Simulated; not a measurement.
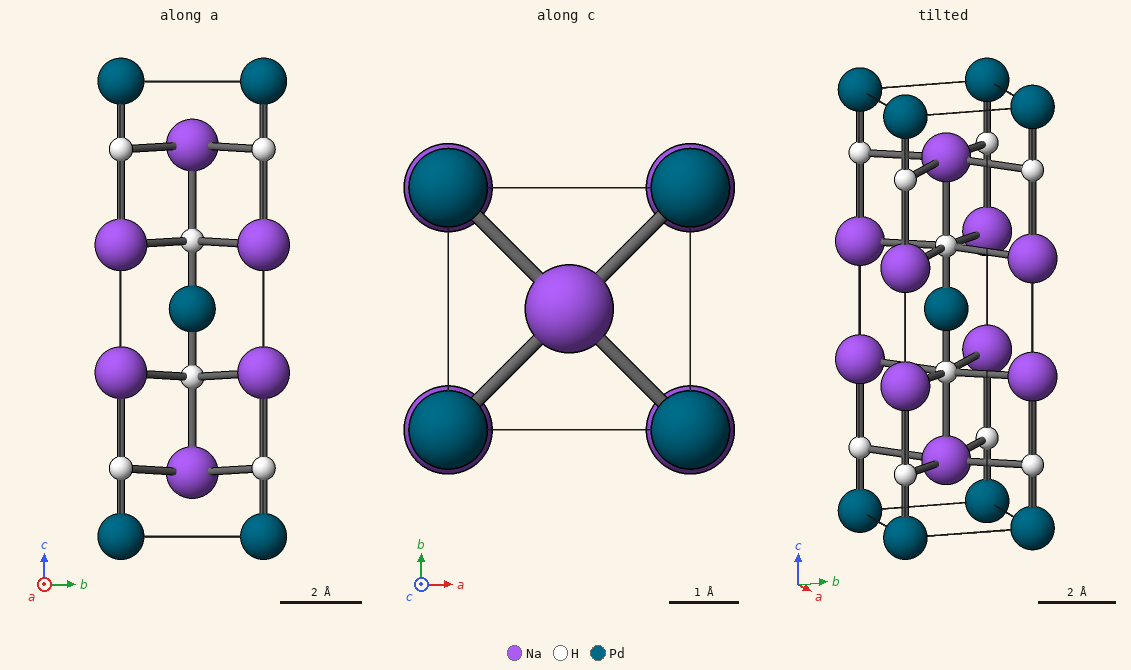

Ball-and-stick drawing of the structure, looking along the a axis, along the c axis and slightly off an axis. The lines enclose the conventional unit cell; boundary atoms appear with their images.

Lattice: a = 3.53 Å, b = 3.53 Å, c = 11.25 Å, α = 90.00°, β = 90.00°, γ = 90.00°.

### What ratio of elements does the structure have?

Na2H2Pd. The cell holds 4 Na, 4 H, 2 Pd, counting shared atoms by their share.

### What are the neighbours of Pd?

Two H in a linear arrangement at about 1.7 Å.

### What is Na bonded to?

Five H in a square pyramidal arrangement at about 2.4 to 2.5 Å.

### What is the topology of the bonding, in broad terms?

The bonds build a three-dimensional framework.

Its origin is a structure listed in the Materials Project. Earlier steps of the study may have refined or changed the cell and positions. It was set up as input for a calculation with the program.

Time and hardware: the PBE single point behind this (5 atoms in its input) lasted 0.17 s of wall time on one thread (processor not recorded). Launch command: `dft run input.yaml --threads 1 --pin off --max-ram 1331MiB --backend cpu --events-out ev --progress --plain --runs-dir out`. The program was a development build.
